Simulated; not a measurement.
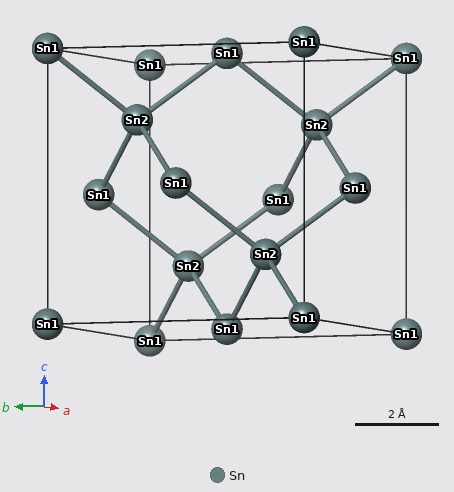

*The structure as given in the input (ball-and-stick view of the cell 4 times as large as that of the calculation, set on its symmetry axes, seen at an oblique angle; atoms are numbered from 1 in the order of the input).*

Near neighbours in the crystal (not all of them lie inside the picture): Sn has 4 Sn at 2.90 Å.

**Single-point calculation of Sn**

The run: single-point calculation of Sn (Fd-3m, 2 atoms in the cell). Method and program: DFT, PBE, plane waves, PAW, no spin polarisation.

The structure derives from an entry of the Crystallography Open Database. Figures and captions count atoms from 1; the log counts them from 0 in places.

What the program printed
```
scf.n_extra_bands = 6 over 14 filled bands (N_el = 28.0): the run solves 20 bands
Engine: dft, aarch64-unknown-linux-gnu
Pseudopotentials: kind: paw
Pseudopotential: Sn, paw, valence charge 14, recommended cutoff 420 eV (normal), Sn.paw
Functional definition: PBE
  parameter kappa = 0.804
  parameter beta = 0.06672455060314922
  exchange = pbe_x(kappa = kappa, mu = beta*pi^2/3)
  correlation = pbe_c(beta = beta)
Crystal: 2 atoms, lattice volume = 75.117 Å³
Basis set: ecut = 420 eV, 1459 PW (Γ), exchange–correlation on 64×64×64 points (8 copies of the dense FFT grid, shifted against one another)
Bands: 20, of which v1, the nominal top of the filled ones, is band 14 counted from 1 (13 counted from 0)
Symmetry: 48 space group operations
Space group: Fd-3m (ITA 227), of the structure as read, at distance tolerance 4.2e-5 Å
k-points: 8 of 64
Non-local potential: Sn, projectors of the file, l = 0: 2, l = 1: 2, l = 2: 2, l = 3: 2
PAW form: soft (Blöchl's): semilocal exchange-correlation on the pseudo side does not see the compensation charge
PAW one-centre angular grid: Sn, 590 points (default); XC on 64 Gauss nodes
Initial density: superposition of atomic densities (neutral atoms: chi_scale 0, normalization atom), corrected by the library's trained network
Initial wavefunctions: pseudopotential atomic-orbital guess
Functional: x = pbe(κ = 0.804, μ = 0.2195149727645171), c = pbe(β = 0.06672455060314922)
SCF iter   1: F=—  HF=-12048.275459 eV  |F-HF|=—  |Δ(HF+E_count)|=         —  Δρ=6.25e-4  dr2=1.00e-4  ethr=1.77e-3  ⟨swp⟩=5.8  Hψ=821  notcnv=0
preconditioner: auto → Kerker (q_TF=auto, 2.315 Å⁻¹)  [metal: Δε(μ)=0.403 eV  Ē_g=21.215 eV  σ=0.150 eV  W_gap=0.44  n_scr=14 (ndim 8)  ℏωp=22.7 eV  f_vac=0.125  D(μ)=0.64/eV (n_scr^D=0)]
SCF iter   2: F=—  HF=-12048.274535 eV  |F-HF|=—  |Δ(HF+E_count)|=   9.24e-4  Δρ=4.43e-4  dr2=1.31e-4  ethr=3.58e-7  ⟨swp⟩=2.2  Hψ=346  notcnv=0
SCF iter   3: F=—  HF=-12048.274564 eV  |F-HF|=—  |Δ(HF+E_count)|=   2.94e-5  Δρ=2.96e-4  dr2=5.82e-5  ethr=3.58e-7  ⟨swp⟩=2.5  Hψ=278  notcnv=0
SCF iter   4: F=—  HF=-12048.274627 eV  |F-HF|=—  |Δ(HF+E_count)|=   6.28e-5  Δρ=1.09e-4  dr2=4.61e-6  ethr=2.08e-7  ⟨swp⟩=2.0  Hψ=276  notcnv=0
SCF iter   5: F=—  HF=-12048.274653 eV  |F-HF|=—  |Δ(HF+E_count)|=   2.57e-5  Δρ=9.66e-5  dr2=4.60e-6  ethr=1.65e-8  ⟨swp⟩=2.0  Hψ=279  notcnv=0
SCF iter   6: F=—  HF=-12048.274651 eV  |F-HF|=—  |Δ(HF+E_count)|=   2.09e-6  Δρ=4.29e-5  dr2=9.41e-7  ethr=1.64e-8  ⟨swp⟩=2.8  Hψ=273  notcnv=0
SCF iter   7: F=—  HF=-12048.274651 eV  |F-HF|=—  |Δ(HF+E_count)|=   7.98e-8  Δρ=3.16e-5  dr2=5.10e-7  ethr=3.36e-9  ⟨swp⟩=2.0  Hψ=275  notcnv=0
SCF iter   8: F=—  HF=-12048.274651 eV  |F-HF|=—  |Δ(HF+E_count)|=   1.18e-7  Δρ=2.34e-5  dr2=2.81e-7  ethr=1.82e-9  ⟨swp⟩=1.0  Hψ=160  notcnv=0
SCF iter   9: F=-12048.274650 eV  HF=-12048.274650 eV  |F-HF|=8.50e-8  |Δ(HF+E_count)|=   1.23e-7  Δρ=1.21e-5  dr2=7.40e-8  ethr=3.57e-10  ⟨swp⟩=6.0  Hψ=946  notcnv=0
SCF 1 converged in 9 iterations: F = -12048.274650 eV  dr2 = 7.40e-8
  greatest PAW one-centre occupation: 0.990 electrons in one spin orbital (limit 2), on the Sn atom at site 1 (counted from 0), in its partial waves of l = 2
NSCF: frozen V_eff on 86 k-points
NSCF: frozen V_eff on 16 k-points
SCF converged after 9 iterations
Free energy (F): -12048.274650 eV
Harris-Foulkes:  -12048.274650 eV  (|F-HF|=8.50e-8)
Internal energy: -12048.223342 eV  (E = F + TS)
E sigma→0 (E₀):  -12048.248996 eV
Entropy (-TS):   -0.051309 eV (-25.654 meV/atom)
Fermi energy:    6.530519 eV
--- Per-component energies (eV) ---
  E_band       = -274.316044
  E_kinetic    = 373.028000
  E_local      = -2418.816352  (includes V_loc(G=0)·N_el)
  E_nonlocal   = -64.205197
  E_hartree    = 1370.186724
  E_xc         = -763.418256
  E_vxc        = -190.038092  (∫ρ·V_xc dr)
  E_paw        = -8275.101470  (= ΣΔE_a)
  E_vpaw       = -714.675037  (= ΣTr[D̂ρ^β])
  E_aug_tail   = -0.000001  (compensation charges beyond the density's cutoff)
  E_ewald      = -2269.896789
  E_smearing   = -0.051309  (= −TS)
  E_closure    = 0.000000  (closes the sum)
  Σ components = -12048.274650   (vs F -12048.274650, Δ=0.00e0)
--- Forces (eV/Å), atoms counted from 1 ---
  atom   1  Sn    -0.00000000    -0.00000000    -0.00000000
  atom   2  Sn    -0.00000000    -0.00000000    -0.00000000
  max |Σ_I F_I| component: 9.25e-18 eV/Å
--- Stress (GPa, compression-positive) ---
       -0.000305       0.000000      -0.000000
        0.000000      -0.000305       0.000000
        0.000000      -0.000000      -0.000305
  P = ⅓ Tr σ = -0.0003 GPa (-0.003 kbar)
--- Band table (eV; the first three rows and the last of 8) ---
  k-point 0: bands = ["-14.7961", "-14.7961", "-14.7961", "-14.7494", "-14.7494", "-14.5088", "-14.5088", "-14.5086", "-14.5086", "-14.5086", "-3.2962", "5.4407", "6.7951", "6.7951", "6.7951", "8.8421", "8.8421", "8.8421", "11.6707", "14.4260"]
  k-point 1: bands = ["-14.8158", "-14.8158", "-14.7854", "-14.7192", "-14.7192", "-14.5471", "-14.5471", "-14.5214", "-14.4769", "-14.4769", "-2.7668", "2.7257", "6.1336", "6.1336", "6.8787", "9.6678", "9.6678", "10.8564", "12.9613", "13.4804"]
  k-point 2: bands = ["-14.8244", "-14.8244", "-14.7740", "-14.7026", "-14.7026", "-14.5607", "-14.5607", "-14.5350", "-14.4673", "-14.4673", "-1.8555", "0.7328", "5.7258", "5.7258", "6.5337", "9.8849", "9.8849", "12.4057", "14.7620", "14.8326"]
  k-point 7: bands = ["-14.8494", "-14.8494", "-14.6855", "-14.6855", "-14.6336", "-14.6336", "-14.6000", "-14.6000", "-14.4391", "-14.4391", "-0.4606", "-0.4606", "4.0394", "4.0394", "9.8493", "9.8493", "10.7057", "10.7057", "15.2067", "15.2067"]
--- Löwdin populations: 2 sites ---
  site symbol       q [e]
     0     Sn     13.9768
     1     Sn     13.9768
  spilling = 0.001654 (of n_electrons = 28.000000)
--- Bader charges: 2 sites ---
  site symbol  charge [e]  shift [e]
     0     Sn      0.0000     0.0000
     1     Sn      0.0000     0.0000
  estimated error of the sums over rays = 4.8e-5 e
```

File bader_charges.tsv
```
# site	symbol	x_ang	y_ang	z_ang	partial_charge_e	electrons	volume_ang3	relative_density_drop	shared_charge_e	partial_wave_shift_e
# quadrature_error_electrons = 4.8e-5
0	Sn	0.0000	0.0000	0.0000	0.00000	50.00000	37.56	-	0.00000	0.00000
1	Sn	1.6745	1.6745	1.6745	0.00000	50.00000	37.56	-	0.00000	0.00000
```

The run was set up as follows.

The input
```yaml
crystal:
  lattice:
    - [0.0, 3.3489021537, 3.3489021537]
    - [3.3489021537, 0.0, 3.3489021537]
    - [3.3489021537, 3.3489021537, 0.0]
  atoms:
    - { symbol: Sn, position: [0.0, 0.0, 0.0] }
    - { symbol: Sn, position: [0.25, 0.25, 0.25] }
basis:
  ecutwfc: 420
kpoints:
  mp_grid: { grid: [4, 4, 4] }
  band_path:
    path:
      - [[0.0, 0.0, 0.0], [0.5, 0.0, 0.5], [0.625, 0.25, 0.625]]
      - [[0.375, 0.375, 0.75], [0.0, 0.0, 0.0], [0.5, 0.5, 0.5], [0.5, 0.25, 0.75], [0.5, 0.0, 0.5]]
    npoints: 14
hamiltonian:
  xc: pbe
scf:
  occupations: { method: fermi_dirac, width: 0.15 }
  n_extra_bands: 6
output:
  forces: true
  stress: true
  eigenvalues: true
  populations: true
  dos: { projected: true, de: 0.02, nscf_kmesh: { grid: [6, 6, 6] } }
  bader: true
  write_density: true
  write_potential: true
  elf: true
  volumetric_format: npy
```

Command:
```bash
dft run input.yaml --threads 1 --pin off --max-ram 2560MiB --backend cpu --events-out ev --progress --plain --runs-dir out
```

Summary

```json
{"quantity": "outcome", "value": "converged"}
{"quantity": "space group (tolerance 0.01 Å)", "value": "Fd-3m (227)"}
{"quantity": "electrons treated", "value": "28"}
{"quantity": "free energy", "value": "−12048.2747 eV"}
{"quantity": "Fermi energy", "value": "6.531 eV"}
{"quantity": "gap on the k-point mesh", "value": "none (metallic)"}
{"quantity": "pressure", "value": "0.00 GPa"}
{"quantity": "largest force (length of the vector)", "value": "under 0.001 eV/Å"}
{"quantity": "hardware", "value": "1 thread of Arm Neoverse V1, 24 GiB of memory available, shared host"}
{"quantity": "wall time", "value": "19 s"}
{"quantity": "peak memory", "value": "0.31 GiB"}
```

Notes

These settings are looser than, or depart from, a standard set-up, so the numbers are not reference values for this system. Results are sensitive to the k-point mesh.
